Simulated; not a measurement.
Run report: FeS, single-point calculation (part 2 of 3)

Continued. System: FeS (P4/nmm, 4 atoms in the cell). Method: DFT LDA+U+J, non-collinear, scalar-relativistic, plane waves, PAW, U = 5 eV, J = 0.9 eV on Fe atom 1 d; U = 5 eV, J = 0.9 eV on Fe atom 2 d; cutoff 420 eV, 5×5×4 k-mesh, Gaussian smearing of 0.05 eV, non-collinear spins. The structure derives from an entry of the Crystallography Open Database. It belongs to a series of runs on one base structure; here: canted directions held.

Geometry of the input (Å; fractional positions):
```
3.6735  0.0000  0.0000
0.0000  3.6735  0.0000
0.0000  0.0000  5.0328
Fe 0.0000  0.0000  0.0000
Fe 0.5000  0.5000  0.0000
S  0.0000  0.5000  0.2602
S  0.5000  0.0000  0.7398
```

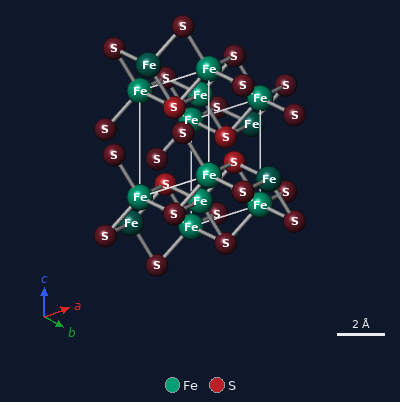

**Figure 1.** The structure as given in the input (ball-and-stick view of the cell of the calculation, seen at an oblique angle; neighbours outside the cell are drawn fainter).

### The program's output, continued
```
SCF iter   1: F=-10563.674277 eV  HF=-10576.315979 eV  |F-HF|=1.26e1  |Δ(HF+E_count)|=         —  Δρ=1.15e-1  dr2=1.38e1  dr2_m=1.92e0  ethr=3.10e-3  |M|=1.67e0 ∫|m|=6.21e0 μB  |m|>n=0.0e0 m-floor=0.0e0 τ_xc=1.7e-17  β_m=0.30  ⟨swp⟩=6.4  Hψ=11417  notcnv=0
preconditioner: auto → Kerker (q_TF=auto, 2.538 Å⁻¹)  [metal: Δε(μ)=0.039 eV  Ē_g=8.060 eV  σ=0.050 eV  W_gap=0.40  n_scr=20 (ndim 8)  ℏωp=23.8 eV  f_vac=0.000  D(μ)=1.95/eV (n_scr^D=14)]
spin=Noncollinear: Kerker preconditioning applied to the charge; magnetization (m_x, m_y, m_z) channels mix plain (no charge-response kernel on spin).
SCF iter   2: F=-10572.847539 eV  HF=-10574.915851 eV  |F-HF|=2.07e0  |Δ(HF+E_count)|=    1.40e0  Δρ=5.98e-2  dr2=2.94e0  dr2_m=6.35e-1  ethr=3.10e-3  |M|=1.86e0 ∫|m|=6.83e0 μB  |m|>n=0.0e0 m-floor=0.0e0 τ_xc=2.4e-17  β_m=0.39  ⟨swp⟩=3.0  Hψ=6526  notcnv=0  defer=114
preconditioner: auto → Resta (q_TF=auto, 2.538 Å⁻¹)  ε∞=9.4  [insulator: Δε(μ)=0.157 eV  Ē_g=8.228 eV  σ=0.050 eV  W_gap=0.97  n_scr=20 (ndim 8)  ℏωp=23.8 eV  f_vac=0.000  D(μ)=0.10/eV (n_scr^D=0)  ε∞_Penn≈9.4]
spin=Noncollinear: Resta preconditioning applied to the charge; magnetization (m_x, m_y, m_z) channels mix plain (no charge-response kernel on spin).
SCF iter   3: F=-10573.651638 eV  HF=-10574.589238 eV  |F-HF|=9.38e-1  |Δ(HF+E_count)|=   3.27e-1  Δρ=3.19e-2  dr2=1.25e0  dr2_m=1.78e-1  ethr=3.10e-3  |M|=1.89e0 ∫|m|=6.84e0 μB  |m|>n=0.0e0 m-floor=0.0e0 τ_xc=2.6e-17  β_m=0.50  ⟨swp⟩=2.4  Hψ=4690  notcnv=0  defer=114
SCF iter   4: F=-10574.317948 eV  HF=-10574.349775 eV  |F-HF|=3.18e-2  |Δ(HF+E_count)|=   2.39e-1  Δρ=8.33e-3  dr2=6.90e-2  dr2_m=7.90e-4  ethr=2.83e-3  |M|=1.90e0 ∫|m|=6.90e0 μB  |m|>n=0.0e0 m-floor=0.0e0 τ_xc=2.6e-17  β_m=0.75  ⟨swp⟩=2.7  Hψ=4515  notcnv=0  defer=114
SCF iter   5: F=-10574.333981 eV  HF=-10574.335264 eV  |F-HF|=1.28e-3  |Δ(HF+E_count)|=   1.45e-2  Δρ=2.68e-3  dr2=4.49e-3  dr2_m=2.05e-3  ethr=1.57e-4  |M|=1.92e0 ∫|m|=6.92e0 μB  |m|>n=0.0e0 m-floor=0.0e0 τ_xc=2.7e-17  β_m=0.69  ⟨swp⟩=2.1  Hψ=4730  notcnv=0  defer=114
SCF iter   6: F=-10574.334476 eV  HF=-10574.334765 eV  |F-HF|=2.90e-4  |Δ(HF+E_count)|=   4.98e-4  Δρ=1.74e-3  dr2=1.01e-3  dr2_m=4.98e-4  ethr=1.02e-5  |M|=1.90e0 ∫|m|=6.92e0 μB  |m|>n=0.0e0 m-floor=0.0e0 τ_xc=2.6e-17  β_m=0.85  ⟨swp⟩=2.1  Hψ=4557  notcnv=0  defer=114
SCF iter   7: F=-10574.333211 eV  HF=-10574.335231 eV  |F-HF|=2.02e-3  |Δ(HF+E_count)|=   4.65e-4  Δρ=1.87e-3  dr2=1.97e-3  dr2_m=1.92e-4  ethr=2.30e-6  |M|=1.91e0 ∫|m|=6.92e0 μB  |m|>n=0.0e0 m-floor=0.0e0 τ_xc=2.8e-17  β_m=0.68  ⟨swp⟩=2.0  Hψ=5492  notcnv=0  defer=114
SCF iter   8: F=-10574.334741 eV  HF=-10574.334911 eV  |F-HF|=1.70e-4  |Δ(HF+E_count)|=   3.20e-4  Δρ=5.57e-4  dr2=1.76e-4  dr2_m=1.88e-5  ethr=2.30e-6  |M|=1.91e0 ∫|m|=6.92e0 μB  |m|>n=0.0e0 m-floor=0.0e0 τ_xc=2.7e-17  β_m=0.56  ⟨swp⟩=2.0  Hψ=5492  notcnv=0  defer=114
SCF iter   9: F=-10574.334882 eV  HF=-10574.334884 eV  |F-HF|=2.63e-6  |Δ(HF+E_count)|=   2.64e-5  Δρ=1.19e-4  dr2=8.72e-6  dr2_m=5.89e-8  ethr=4.00e-7  |M|=1.91e0 ∫|m|=6.92e0 μB  |m|>n=0.0e0 m-floor=0.0e0 τ_xc=2.6e-17  β_m=0.56  ⟨swp⟩=2.0  Hψ=4156  notcnv=0  defer=114
Mixer restart at iter 9: flushing history
SCF iter  10: F=-10574.654382 eV  HF=-10574.335041 eV  |F-HF|=3.19e-1  |Δ(HF+E_count)|=         —  Δρ=9.75e-5  dr2=5.93e-6  dr2_m=3.33e-7  ethr=1.98e-8  |M|=1.91e0 ∫|m|=6.92e0 μB  |m|>n=0.0e0 m-floor=0.0e0 τ_xc=2.6e-17  β_m=0.56  ⟨swp⟩=2.3  Hψ=4245  notcnv=0  defer=114
SCF iter  11: F=-10574.688327 eV  HF=-10574.618695 eV  |F-HF|=6.96e-2  |Δ(HF+E_count)|=   2.84e-1  Δρ=8.75e-3  dr2=5.33e-2  dr2_m=1.41e-2  ethr=1.35e-8  |M|=1.85e0 ∫|m|=6.77e0 μB  |m|>n=0.0e0 m-floor=0.0e0 τ_xc=2.6e-17  β_m=0.23  ⟨swp⟩=5.0  Hψ=8823  notcnv=0  defer=114
SCF iter  12: F=-10574.712468 eV  HF=-10574.660183 eV  |F-HF|=5.23e-2  |Δ(HF+E_count)|=   4.15e-2  Δρ=8.84e-3  dr2=3.03e-2  dr2_m=1.42e-2  ethr=1.35e-8  |M|=1.84e0 ∫|m|=6.74e0 μB  |m|>n=0.0e0 m-floor=0.0e0 τ_xc=2.6e-17  β_m=0.18  ⟨swp⟩=4.0  Hψ=9601  notcnv=0  defer=114
SCF iter  13: F=-10574.727707 eV  HF=-10574.675267 eV  |F-HF|=5.24e-2  |Δ(HF+E_count)|=   1.51e-2  Δρ=5.47e-3  dr2=9.99e-3  dr2_m=5.47e-3  ethr=1.35e-8  |M|=1.83e0 ∫|m|=6.73e0 μB  |m|>n=0.0e0 m-floor=0.0e0 τ_xc=2.4e-17  β_m=0.44  ⟨swp⟩=4.0  Hψ=8314  notcnv=0  defer=114
SCF iter  14: F=-10574.761379 eV  HF=-10574.745098 eV  |F-HF|=1.63e-2  |Δ(HF+E_count)|=   6.98e-2  Δρ=5.21e-3  dr2=5.85e-3  dr2_m=4.75e-3  ethr=1.35e-8  |M|=1.80e0 ∫|m|=6.62e0 μB  |m|>n=0.0e0 m-floor=0.0e0 τ_xc=2.4e-17  β_m=0.84  ⟨swp⟩=4.4  Hψ=10376  notcnv=0  defer=114
SCF iter  15: F=-10574.775409 eV  HF=-10574.772871 eV  |F-HF|=2.54e-3  |Δ(HF+E_count)|=   2.78e-2  Δρ=3.81e-3  dr2=3.17e-3  dr2_m=2.48e-3  ethr=1.35e-8  |M|=1.76e0 ∫|m|=6.54e0 μB  |m|>n=0.0e0 m-floor=0.0e0 τ_xc=2.4e-17  β_m=0.92  ⟨swp⟩=4.5  Hψ=9914  notcnv=0  defer=114
SCF iter  16: F=-10574.781901 eV  HF=-10574.782003 eV  |F-HF|=1.02e-4  |Δ(HF+E_count)|=   9.13e-3  Δρ=1.70e-3  dr2=4.14e-4  dr2_m=4.73e-4  ethr=1.35e-8  |M|=1.72e0 ∫|m|=6.48e0 μB  |m|>n=0.0e0 m-floor=0.0e0 τ_xc=2.3e-17  β_m=0.89  ⟨swp⟩=4.9  Hψ=10088  notcnv=0  defer=114
SCF iter  17: F=-10574.779432 eV  HF=-10574.782198 eV  |F-HF|=2.77e-3  |Δ(HF+E_count)|=   1.95e-4  Δρ=2.19e-3  dr2=3.23e-3  dr2_m=3.58e-4  ethr=1.35e-8  |M|=1.73e0 ∫|m|=6.48e0 μB  |m|>n=0.0e0 m-floor=0.0e0 τ_xc=2.3e-17  β_m=0.65  ⟨swp⟩=3.8  Hψ=9096  notcnv=0  defer=114  recentre
SCF iter  18: F=-10574.781858 eV  HF=-10574.781994 eV  |F-HF|=1.36e-4  |Δ(HF+E_count)|=   2.03e-4  Δρ=7.49e-4  dr2=3.65e-4  dr2_m=1.63e-4  ethr=1.35e-8  |M|=1.72e0 ∫|m|=6.48e0 μB  |m|>n=0.0e0 m-floor=0.0e0 τ_xc=2.4e-17  β_m=0.82  ⟨swp⟩=3.6  Hψ=8291  notcnv=0  defer=114
SCF iter  19: F=-10574.782188 eV  HF=-10574.782158 eV  |F-HF|=2.99e-5  |Δ(HF+E_count)|=   1.64e-4  Δρ=2.83e-4  dr2=1.49e-5  dr2_m=2.09e-5  ethr=1.35e-8  |M|=1.72e0 ∫|m|=6.48e0 μB  |m|>n=0.0e0 m-floor=0.0e0 τ_xc=2.3e-17  β_m=0.91  ⟨swp⟩=3.0  Hψ=6796  notcnv=0  defer=114
SCF iter  20: F=-10574.782239 eV  HF=-10574.782230 eV  |F-HF|=9.03e-6  |Δ(HF+E_count)|=   7.14e-5  Δρ=1.45e-4  dr2=3.59e-6  dr2_m=4.20e-6  ethr=1.35e-8  |M|=1.72e0 ∫|m|=6.48e0 μB  |m|>n=0.0e0 m-floor=0.0e0 τ_xc=2.2e-17  β_m=0.96  ⟨swp⟩=2.9  Hψ=6037  notcnv=0  defer=114
SCF iter  21: F=-10574.782292 eV  HF=-10574.782290 eV  |F-HF|=2.53e-6  |Δ(HF+E_count)|=   5.99e-5  Δρ=9.93e-5  dr2=1.42e-6  dr2_m=2.72e-6  ethr=8.16e-9  |M|=1.71e0 ∫|m|=6.48e0 μB  |m|>n=0.0e0 m-floor=0.0e0 τ_xc=2.3e-17  β_m=0.98  ⟨swp⟩=3.0  Hψ=6374  notcnv=0  defer=114
SCF iter  22: F=-10574.782294 eV  HF=-10574.782295 eV  |F-HF|=1.53e-6  |Δ(HF+E_count)|=   5.46e-6  Δρ=5.47e-5  dr2=1.78e-6  dr2_m=3.71e-7  ethr=3.24e-9  |M|=1.71e0 ∫|m|=6.48e0 μB  |m|>n=0.0e0 m-floor=0.0e0 τ_xc=2.3e-17  β_m=0.99  ⟨swp⟩=3.1  Hψ=6063  notcnv=0  defer=114
SCF iter  23: F=-10574.782297 eV  HF=-10574.782298 eV  |F-HF|=7.18e-7  |Δ(HF+E_count)|=   2.45e-6  Δρ=4.48e-5  dr2=9.58e-7  dr2_m=1.37e-7  ethr=3.24e-9  |M|=1.71e0 ∫|m|=6.48e0 μB  |m|>n=0.0e0 m-floor=0.0e0 τ_xc=2.3e-17  β_m=0.99  ⟨swp⟩=2.3  Hψ=5330  notcnv=0  defer=114
SCF iter  24: F=-10574.782298 eV  HF=-10574.782298 eV  |F-HF|=1.14e-7  |Δ(HF+E_count)|=   5.98e-7  Δρ=2.44e-5  dr2=8.60e-8  dr2_m=1.10e-7  ethr=2.27e-10  |M|=1.71e0 ∫|m|=6.48e0 μB  |m|>n=0.0e0 m-floor=0.0e0 τ_xc=2.3e-17  β_m=1.00  ⟨swp⟩=15.0  Hψ=22653  notcnv=0
SCF iter  25: F=-10574.782299 eV  HF=-10574.782299 eV  |F-HF|=7.07e-8  |Δ(HF+E_count)|=   3.98e-7  Δρ=1.46e-5  dr2=9.24e-9  dr2_m=4.14e-8  ethr=1.95e-10  |M|=1.71e0 ∫|m|=6.48e0 μB  |m|>n=0.0e0 m-floor=0.0e0 τ_xc=2.3e-17  ⟨swp⟩=9.7  Hψ=19674  notcnv=0
SCF 1 converged in 25 iterations: F = -10574.782299 eV  dr2 = 9.24e-9
  greatest PAW one-centre occupation: 1.003 electrons in one spin orbital (limit 2), on the Fe atom at site 0 (counted from 0), in its partial waves of l = 1
SCF converged after 25 iterations
Stability not checked: this state was not tested for a lower state beside it, because a magnetisation constraint still acts at the end of the SCF (magnetization_constraint; see scf.lower_state_search)
Magnetization: |M| = 1.7145 μB,  M = (+1.6561, +0.0000, +0.4438) μB
Absolute magnetization: 6.4771 μB (∫|m|, with the PAW one-centre terms)
  site 0: m = (+0.0015, +0.0000, +2.9057) μB, |m| = 2.9057 μB  (R = 0.93 Å)
  site 1: m = (+1.4541, +0.0000, -2.5156) μB, |m| = 2.9057 μB  (R = 0.93 Å)
  site 2: m = (+0.0322, +0.0000, +0.0086) μB, |m| = 0.0333 μB  (R = 0.93 Å)
  site 3: m = (+0.0322, -0.0000, +0.0086) μB, |m| = 0.0333 μB  (R = 0.93 Å)
--- Magnetisation constraints (ε_frz = 1.0e-4 eV) ---
  site  kind           target                            achieved (μB)             |Δ|max (μB)  g (eV/μB)                   λ_eff  esc  ok   flags
  0     per_site_axis  ê (+0.000, +0.000, +1.000) ≥0.00  (+0.001, +0.000, +2.906)  1.46e-3      (+2.9e-3, +0.0e0, +0.0e0)   1.000  0    yes
  1     per_site_axis  ê (+0.500, +0.000, -0.866) ≥0.00  (+1.454, +0.000, -2.516)  1.28e-3      (+2.6e-3, +0.0e0, +1.5e-3)  1.000  0    yes
Free energy (F): -10574.782299 eV
Harris-Foulkes:  -10574.782299 eV  (|F-HF|=7.07e-8)
Internal energy: -10574.779980 eV  (E = F + TS)
E sigma→0 (E₀):  -10574.781139 eV
Entropy (-TS):   -0.002318 eV (-0.580 meV/atom)
Fermi energy:    9.662875 eV
--- Per-component energies (eV) ---
  E_band       = -715.123694
  E_kinetic    = 914.747836
  E_local      = -7436.264802  (includes V_loc(G=0)·N_el)
  E_nonlocal   = 519.920060
  E_hartree    = 3200.390875
  E_xc         = -425.296974
  E_vxc        = -476.741549  (∫ρ·V_xc dr)
  E_hubbard    = 3.482847  (on-site DFT+U / exact-exchange correction)
  E_vhub       = -20.184056  (the Hubbard potential's part of the band-sum identity)
  E_paw        = -3755.692593  (= ΣΔE_a)
  E_vpaw       = -617.380836  (= ΣTr[D̂ρ^β])
  E_aug_tail   = 0.001481  (compensation charges beyond the density's cutoff)
  E_constr_dc  = 0.000009  (∫m·b dr)
  E_ewald      = -3597.178177
  E_core_change = 1.109466  (= ΣΔE_core)
  E_smearing   = -0.002318  (= −TS)
  E_closure    = -0.000000  (closes the sum)
  E_penalty    = 0.000005  (constraint; not in F)
  Σ components = -10574.782299   (vs F -10574.782299, Δ=0.00e0)
--- DFT+U+J on-site energies (Liechtenstein; fll double counting; per corrected site; eV) ---
  site 0 (l=d): U=5.0000  J=0.9000  Tr N=6.6219  E_int=85.782121  E_dc=84.040707  E_U=1.741414
  site 1 (l=d): U=5.0000  J=0.9000  Tr N=6.6219  E_int=85.783350  E_dc=84.041918  E_U=1.741432
--- Hubbard shell moments (per corrected site; Tr N, ν in electrons; μ in μ_B) ---
  shell 0: Tr N=6.6219  μ_S=(-0.0132, +0.0000, +3.0851)  μ_L=(-0.0000, -0.0000, +0.0000)  μ=(-0.0132, -0.0000, +3.0851)  ν=0.0308 along (-0.011, -0.000, +1.000)
  shell 1: Tr N=6.6219  μ_S=(+1.5311, +0.0000, -2.6784)  μ_L=(+0.0000, +0.0000, +0.0000)  μ=(+1.5311, +0.0000, -2.6784)  ν=0.0309 along (+0.490, +0.000, -0.872)
--- Specified on-site occupations, and those of the state reported ---
  electrons in the specified blocks: 11.8000 specified, 13.2438 found
  site 1 (l=d): largest change of an orbital's occupation 0.2900; electrons 5.9000 specified, 6.6219 found; spectral distance 0.4439
  site 0 (l=d): largest change of an orbital's occupation 0.2900; electrons 5.9000 specified, 6.6219 found; spectral distance 0.4439
--- Forces (eV/Å), atoms counted from 1 ---
  atom   1  Fe     0.00000072     0.00000000     0.00000064
  atom   2  Fe    -0.00000143     0.00000000     0.00000061
  atom   3  S      0.00000128     0.00000000     1.21527501
  atom   4  S     -0.00000060     0.00000000    -1.21527458
  max |Σ_I F_I| component: 1.67e-6 eV/Å
--- Stress (GPa, compression-positive) ---
       11.495059       0.000000       0.000004
        0.000000      11.495059       0.000000
        0.000004       0.000000       7.774687
  P = ⅓ Tr σ = 10.2549 GPa (102.549 kbar)
--- Band table (eV; the first three rows and the last of 55) ---
  k-point 0: bands = ["-78.7118", "-78.7032", "-75.4044", "-75.3938", "-45.8009", "-45.7919", "-44.8689", "-44.8689", "-44.8296", "-44.8296", "-42.1896", "-42.1786", "-41.8628", "-41.8628", "-41.8178", "-41.8178", "-5.0501", "-4.9728", "-3.5601", "-3.4159", "2.1802", "2.6590", "3.0279", "3.0279", "3.3932", "3.3932", "3.6203", "4.0727", "4.6739", "5.1106", "5.3589", "5.7317", "5.8183", "5.8183", "5.8909", "5.8909", "8.0432", "8.0432", "8.5844", "8.5993", "8.7388", "8.7388", "9.1391", "9.1840", "10.5904", "10.6648", "11.1188", "11.3619", "11.9780", "11.9780", "12.3485", "12.3485", "12.3710", "12.4541"]
  k-point 1: bands = ["-78.7118", "-78.7031", "-75.4044", "-75.3938", "-45.8009", "-45.7920", "-44.8689", "-44.8689", "-44.8296", "-44.8296", "-42.1896", "-42.1786", "-41.8628", "-41.8628", "-41.8178", "-41.8178", "-4.8908", "-4.8109", "-3.7726", "-3.6378", "2.3413", "2.8192", "2.9851", "2.9851", "3.2985", "3.3597", "3.3597", "3.7350", "4.6755", "5.1123", "5.7624", "5.8942", "5.8942", "6.0321", "6.0321", "6.1049", "8.0415", "8.0415", "8.0585", "8.5716", "8.5996", "8.6685", "8.6685", "9.1842", "10.5904", "10.6013", "11.4972", "11.7104", "11.8051", "11.8051", "12.1350", "12.1350", "13.3673", "13.4506"]
  k-point 2: bands = ["-78.7118", "-78.7031", "-75.4044", "-75.3939", "-45.8009", "-45.7920", "-44.8689", "-44.8689", "-44.8296", "-44.8296", "-42.1896", "-42.1786", "-41.8628", "-41.8628", "-41.8179", "-41.8179", "-4.6325", "-4.5504", "-4.0829", "-3.9567", "2.7207", "2.8054", "2.9447", "2.9447", "3.1896", "3.2626", "3.3273", "3.3273", "4.6770", "5.1140", "5.9828", "5.9828", "6.1443", "6.1660", "6.1660", "6.4641", "7.5656", "8.0482", "8.0482", "8.0993", "8.5813", "8.5813", "8.5998", "9.1844", "10.5637", "10.6315", "11.6538", "11.6538", "11.9314", "11.9314", "11.9536", "12.1178", "14.3459", "14.4455"]
  k-point 54: bands = ["-78.7095", "-78.7074", "-75.3999", "-75.3973", "-45.7971", "-45.7948", "-44.8699", "-44.8591", "-44.8416", "-44.8327", "-42.1852", "-42.1824", "-41.8650", "-41.8559", "-41.8357", "-41.8223", "-4.0462", "-3.9360", "-3.7454", "-3.6125", "2.7980", "3.0503", "3.1692", "3.2715", "3.3704", "3.4142", "3.9233", "3.9629", "4.4846", "4.5479", "4.7078", "4.7325", "5.4015", "5.4156", "5.8812", "6.0354", "6.6178", "6.7715", "7.0534", "7.3700", "7.7641", "7.9320", "9.0140", "9.2097", "10.1852", "10.2960", "10.4189", "10.5953", "11.3975", "11.4836", "12.3080", "12.3205", "14.9768", "15.1541"]
Occupation matrices written to [file]
--- Löwdin populations: 4 sites ---
  site symbol       q [e]
     0     Fe     15.2665
     1     Fe     15.2665
     2      S      6.5031
     3      S      6.5031
  spilling = 0.010475 (of n_electrons = 44.000000)
--- Occupation matrices: 2 shells (run DFT+U table (all-electron-ortho-atomic); ε = 2.00e-2, under-converged) ---
  Fe0 d_3D: site group D2d (-42m)
  Fe0 d_3D spinor Tr n = 6.6219  λ = 0.114 0.137 0.310 0.310 0.895 0.953 0.970 0.972 0.972 0.989  [z2 1.00 A1(1.00) | x2-y2 1.00 B2(1.00) | 2× xz 0.50 E(1.00) | xy 1.00 B1(1.00) | 5× z2 0.20 E(0.40)]
  specified occupation → Fe0 d_3D spinor: matrix, ‖Δ‖_F = 0.4449, Tr Δ = -0.7219, displaced = 0.4563, d_λ = 0.4439; orbital distance = 0.0349
  Fe1 d_3D: site group D2d (-42m)
  Fe1 d_3D spinor Tr n = 6.6219  λ = 0.114 0.137 0.310 0.310 0.895 0.953 0.970 0.972 0.972 0.989  [z2 1.00 A1(1.00) | x2-y2 1.00 B2(1.00) | 2× xz 0.50 E(1.00) | xy 1.00 B1(1.00) | 5× z2 0.20 E(0.40)]
  specified occupation → Fe1 d_3D spinor: matrix, ‖Δ‖_F = 0.4450, Tr Δ = -0.7219, displaced = 0.4564, d_λ = 0.4439; orbital distance = 0.0349
  Tr n, λ and their labels are of the run-group-symmetrised matrices; stabiliser: 32 of 32 elements of G0×{1,Θ} up to a turn of all spins (closed), max defect 2.6e-5 at τ = 4.8e-3
```

Cost: the run behind this (4 atoms in its input) took 72 s on 2 threads of Arm Neoverse V2, with a peak memory of 0.64 GiB. The command was `dft run input.yaml --threads 2 --pin off --max-ram 3072MiB --backend cpu --events-out ev --progress --plain --runs-dir out`. The host was shared, and the program was a development build.
